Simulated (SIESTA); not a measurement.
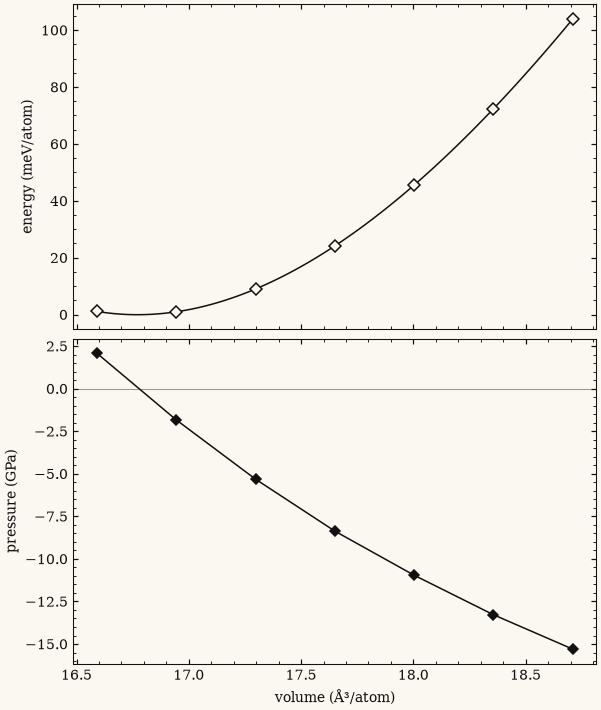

The picture above shows the energy and pressure against volume for Au, space group Cmcm (No. 63).

Cell as given: a = 2.920 Å, b = 2.920 Å, c = 4.893 Å, α = 90.00°, β = 90.00°, γ = 122.19°; 2 atoms.

Computed with SIESTA 5.4.2: DFT in numerical atomic orbitals with pseudopotentials, no spin polarisation; energies at scaled volumes of the given cell, shape and fractions fixed, counted from the fit's minimum, third-order Birch-Murnaghan fit. Level: LDA.

| setting | value |
| --- | --- |
| k mesh | 11×11×6 |
| occupations | Fermi–Dirac |
| smearing width | 0.05 eV |
| potentials | PseudoDojo 0.4 standard, converted to PSML, two zetas on semicore shells |
| program settings | basis DZP, mesh cutoff 800 Ry |

Give the values behind the plot as a table.

```csv
volume (Å³/atom),energy (meV/atom),pressure (GPa)
16.59,1,2.07
16.94,1,-1.84
17.30,9,-5.32
17.65,24,-8.37
18.00,46,-10.96
18.36,72,-13.28
18.71,104,-15.30
```

Keep in mind: mulliken charges mean little with such far-reaching orbitals; short basis over semicore shells; spin-orbit coupling left out, heavy elements; the atomic fractions, and in a volume scan the shape, are frozen while scaling, which makes layered, chain and framework solids too stiff.

Time and hardware: a run of the LDA equation of state behind this (2 atoms in its input) needed 3.7 min of wall time on one thread of Arm Neoverse V1. The host was shared, so the time is rough.
